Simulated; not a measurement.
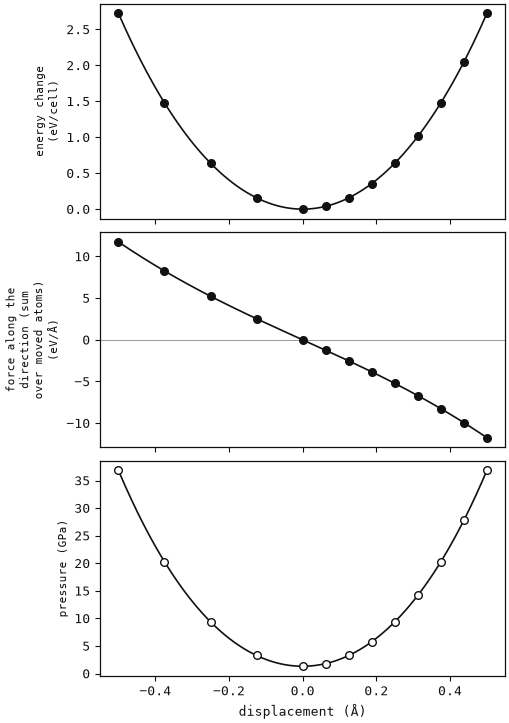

Plotted: energy change, force along the direction (sum over moved atoms) and pressure against displacement for SiC, space group F-43m (No. 216).

The given structure:
```xyz
2
Lattice="0.0000 2.1740 2.1740 2.1740 0.0000 2.1740 2.1740 2.1740 0.0000" Properties=species:S:1:pos:R:3 pbc="T T T"
Si    0.0000    0.0000    0.0000
C     3.2610    3.2610    3.2610
```

Calculation: all atoms of one element of a crystal moved along a line, all else fixed, by plane-wave density functional theory with PAW datasets, free energies less that of the undisturbed cell, pressure positive in compression; scalar-relativistic. Level: r2SCAN, no spin polarisation.

| setting | value |
| --- | --- |
| wave cutoff | 500 eV |
| k mesh | 12×12×12 |
| occupations | Gaussian |
| smearing width | 0.05 eV |
| k shift | (0, 0, 0) (mesh steps) |
| start | as given |
| moved element | Si |
| direction | (0, −0.7071, −0.7071) (Cartesian unit vector) |

The points at displacement −0.375, −0.125, 0.25 and 0.5 follow from computed ones by symmetry.

> Is the starting structure at a minimum along this coordinate?

Yes: the energy rises on both sides of the starting structure, which is therefore a minimum along this path.

> How does the force along the direction (sum over moved atoms) vary with displacement?

It falls from 11.7 eV/Å at displacement −0.5000 Å to −11.7 eV/Å at 0.5000 Å, and changes sign near 0.00 Å.

> What does the pressure do across the range?

It goes from 36.8 GPa at displacement −0.5000 Å to 36.8 GPa at 0.5000 Å, not monotonically, with a low of 1.3 GPa at 0.0000 Å.

Note: gap closes along the scan on a mesh chosen for the insulator; reference crystal is not relaxed.

Time and hardware: 9 of the runs behind this (r2SCAN single point; inputs of 2 atoms) took 1.6 to 11 s of wall time each (median 8.2 s), on one thread of Intel Xeon 6975P-C (Granite Rapids). Launch command: `dft run input.yaml --threads 1 --pin off --max-ram 2560MiB --backend cpu --events-out ev --progress --plain --runs-dir out`. The hosts were shared with other jobs. The program was a development build.
